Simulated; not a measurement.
Ta$_{2}$N

```cif
data_structure
_symmetry_space_group_name_H-M 'P 1'
_symmetry_Int_Tables_number 1
_cell_length_a 3.1011
_cell_length_b 3.1011
_cell_length_c 4.8819
_cell_angle_alpha 90.000
_cell_angle_beta 90.000
_cell_angle_gamma 120.000
_cell_volume 40.66
loop_
_atom_site_label
_atom_site_type_symbol
_atom_site_fract_x
_atom_site_fract_y
_atom_site_fract_z
_atom_site_occupancy
Ta1 Ta 0.35261 0.73860 0.74491 1
Ta2 Ta 0.66667 0.33333 0.25509 1
N1 N 0.00000 0.00000 0.00000 1
```

Space group P1; a structure from a database of computed crystals, not necessarily the ambient phase; changed on purpose from its base cell (atom 1 (Ta) moved by (+0.200, +0.000) A along [1 1 0] and z); not relaxed (largest force 1.3 eV/Å); computed pressure about 2 GPa in this cell; computed without spin polarisation.

These are results of DFT PBE, scalar-relativistic, plane waves, PAW, not measurements.

In a PAW calculation such maps are meaningful between the atoms, not at the nuclei.

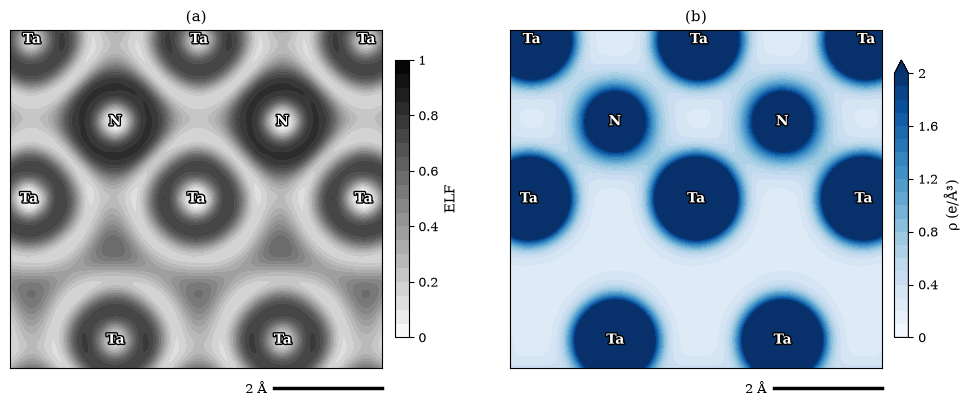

Figure 1. (a) electron localisation function; (b) valence pseudo-density on the (011̄) plane of the conventional cell.

> Interpret the plot.

Atoms in the plane: Ta and N. Ta–N (2.07 Å): the density is about 0.76 e/Å³ at the midpoint; the ELF peaks at about 0.80 in the valence shell of N, 0.6 Å from its nucleus, and drops to about 0.20 between the two atoms; no shared electron pair shows on this line. Ta–N (2.15 Å): ρ at the midpoint is about 0.64 e/Å³; the ELF peaks at about 0.80 in the valence shell of N, 0.6 Å from its nucleus, and drops to about 0.20 between the two atoms; no localised pair shows between them. Ta–Ta (2.96 Å): ρ is about 0.28 e/Å³ halfway; the ELF is about 0.25 at the midpoint: no shared electron pair shows on this line. Ta–Ta (3.02 Å): the density is about 0.26 e/Å³ at the midpoint; the ELF is about 0.35 at the midpoint. Ta–Ta (3.08 Å): ρ at the midpoint is about 0.25 e/Å³; the ELF is about 0.35 at the midpoint. Between the atoms the lowest density in this plane is 0.22 e/Å³. The features right at Ta lie inside the PAW spheres, where the map follows smoothed inner orbitals and isn't to be read closely.

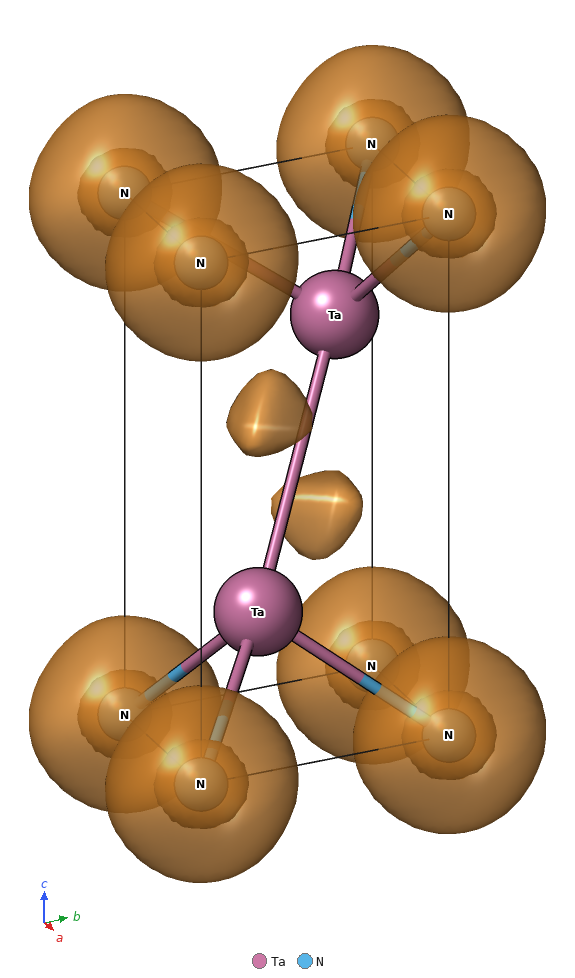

Figure 2. Isosurface of the electron localisation function at 0.65 (orange), seen slightly off an axis. Only the valence region is drawn (cores and ρ < 0.01 e/Å³ removed). Sticks mark near contacts.

> Where are the electrons localised?

At this value the surface marks out one region wrapped around N (its valence shell) and two pockets between the atoms, centred on no nucleus (multi-centre or interstitial), counted in one cell of 3 atoms. Regions shared between cells count once. Profiles from the grid: Ta–Ta (2.88 Å): the ELF is about 0.40 at the midpoint.

> Does the calculation give a band gap?

It has no gap at the Fermi level in this calculation; for some compounds with open d or f shells that is a failure of the functional, or of the magnetic order tried, and not a property.

Time and hardware: a run of the PBE single point behind this (3 atoms in its input) needed 24 s (wall time) on 2 threads of AMD EPYC 9R45 (Zen 5), with a peak memory of 1.5 GiB. Command: `dft run input.yaml --threads 2 --pin off --max-ram 5120MiB --backend cpu --events-out ev --progress --plain --runs-dir out`. The host was shared, so the time is rough. The program was a development build.
